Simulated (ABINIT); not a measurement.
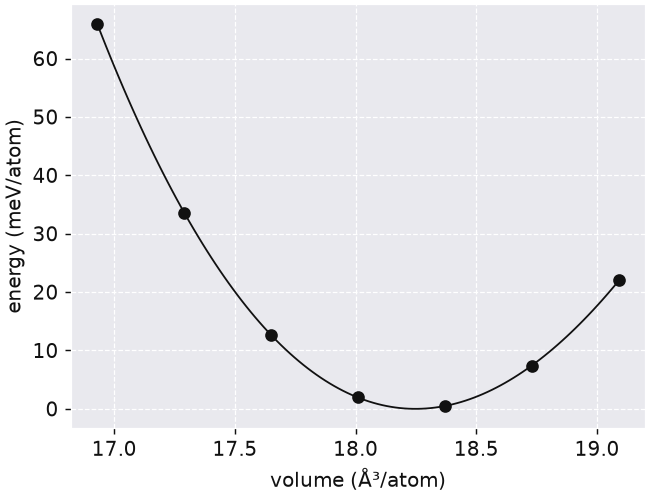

The plot gives the computed energy against volume.

Method: plane-wave DFT, no spin polarisation; energies at scaled volumes of the given cell, shape and fractions fixed, counted from the fit's minimum, third-order Birch-Murnaghan fit (ABINIT 10.8.3). Level: PBE.

### For which of these solids was it computed?
A. HfB₂, P6/mmm (No. 191)
B. Pb, Im-3m (No. 229)
C. Ta, Im-3m (No. 229)

C, Ta: energy from 0.49 meV/atom to 65.97 meV/atom, V0 18.25 Å³/atom, B0 195 GPa. The others give: Pb, energy from 0.02 meV/atom to 29.23 meV/atom, V0 31.72 Å³/atom, B0 37.7 GPa; HfB₂, energy from 0.25 meV/atom to 37.33 meV/atom, V0 9.96 Å³/atom, B0 253 GPa.

For HfB₂, limits of the calculation: pressures at fixed basis lie under the slope of the energies; the atomic fractions, and in a volume scan the shape, are frozen while scaling, which makes layered, chain and framework solids too stiff.

For Pb, limits of the calculation: pressures at fixed basis lie under the slope of the energies; spin-orbit coupling left out, heavy elements.

For Ta, limits of the calculation: pressures at fixed basis lie under the slope of the energies.

Time and hardware: 3 timed runs behind this (PBE equation of state) needed 50 to 93 s of wall time each, on one thread of various AMD EPYC and Arm Neoverse processors. Launch command: `abinit run.abi > log 2>&1`. The hosts were shared with other jobs, which can slow a run.
